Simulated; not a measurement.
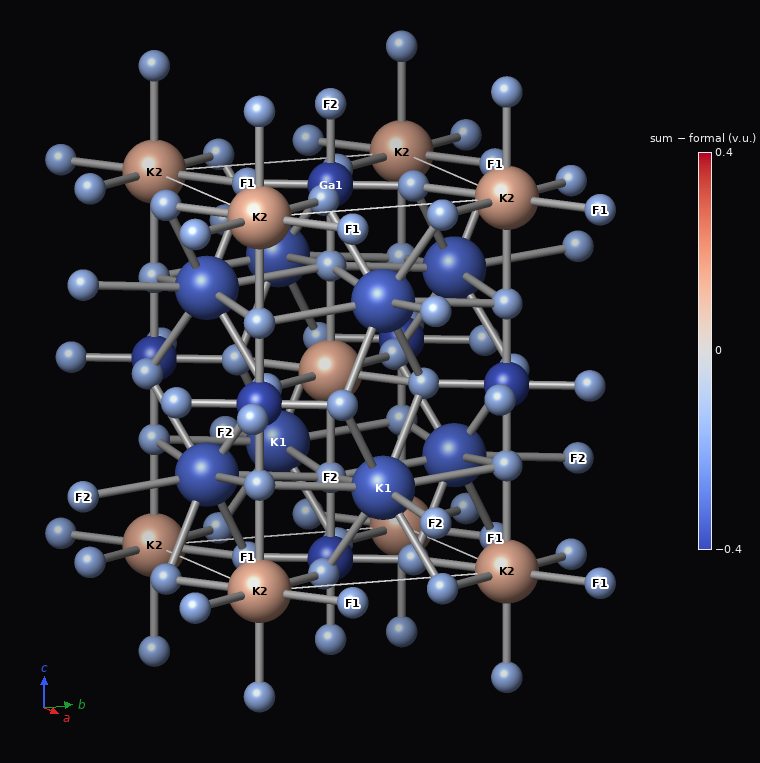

Atoms of K3GaF6 (I4/m) coloured by their computed bond-valence sum less the size of their formal valence (view slightly off an axis).

Bond valence s = exp((R0 − d)/b), R0 fitted to published crystal structures with b = 0.37 Å; R0 in Å: K+–F 1.971; Ga3+–F 1.627.

Source of the atomic positions: the geometry relaxed in a fixed cell with DFT PBE, scalar-relativistic, plane waves, PAW.

```
CELL_PARAMETERS angstrom
6.26936 0.00000 0.00000
0.00000 6.26936 0.00000
0.00000 0.00000 8.86621
ATOMIC_POSITIONS crystal
K 0.00000 0.50000 0.25000
K 0.50000 0.00000 0.25000
K 0.00000 0.00000 0.00000
Ga 0.50000 0.50000 0.00000
F 0.35594 0.22597 0.00000
F 0.22597 0.64406 0.00000
F 0.64406 0.77403 0.00000
F 0.77403 0.35594 0.00000
F 0.50000 0.50000 0.21677
F 0.00000 0.00000 0.28323
K 0.50000 0.00000 0.75000
K 0.00000 0.50000 0.75000
K 0.50000 0.50000 0.50000
Ga 0.00000 0.00000 0.50000
F 0.85594 0.72597 0.50000
F 0.72597 0.14406 0.50000
F 0.14406 0.27403 0.50000
F 0.27403 0.85594 0.50000
F 0.00000 0.00000 0.71677
F 0.50000 0.50000 0.78323
```

Site labels: K1 at 0.000, 0.500, 0.250; K2 at 0.000, 0.000, 0.000; Ga1 at 0.500, 0.500, 0.000; F1 at 0.356, 0.226, 0.000; F2 at 0.500, 0.500, 0.217.

Which site departs most from its formal valence?

Ga1, whose sum is 2.61 against 3: it is underbonded, its bonds being long for the ion.

Give the sums of all sites.

```tsv
site	x, y, z	formal valence	bond-valence sum	difference
K1	0.000, 0.500, 0.250	+1	0.67	-0.33
K2	0.000, 0.000, 0.000	+1	1.13	0.13
Ga1	0.500, 0.500, 0.000	+3	2.61	-0.39
F1	0.356, 0.226, 0.000	−1	0.84	-0.16
F2	0.500, 0.500, 0.217	−1	0.85	-0.15
```

Is the structure strained by this measure?

The global instability index (root mean square of the differences over all atoms) is 0.23 v.u.: above 0.2, which by the usual rule of thumb marks a strained structure, or a parameter that doesn't suit the bond. Cells relaxed with PBE tend to have slightly long bonds, which would lower such sums; a cell held at other lengths needn't follow.

Run time: the PBE relaxation behind this (10 atoms in its input) needed 62 s of wall time on 2 threads of Arm Neoverse V2, with a peak memory of 0.6 GiB. Command: `dft run input.yaml --threads 2 --pin off --max-ram 5120MiB --backend cpu --events-out ev --progress --plain --runs-dir out`. The host was shared with other jobs. The program was a development build.
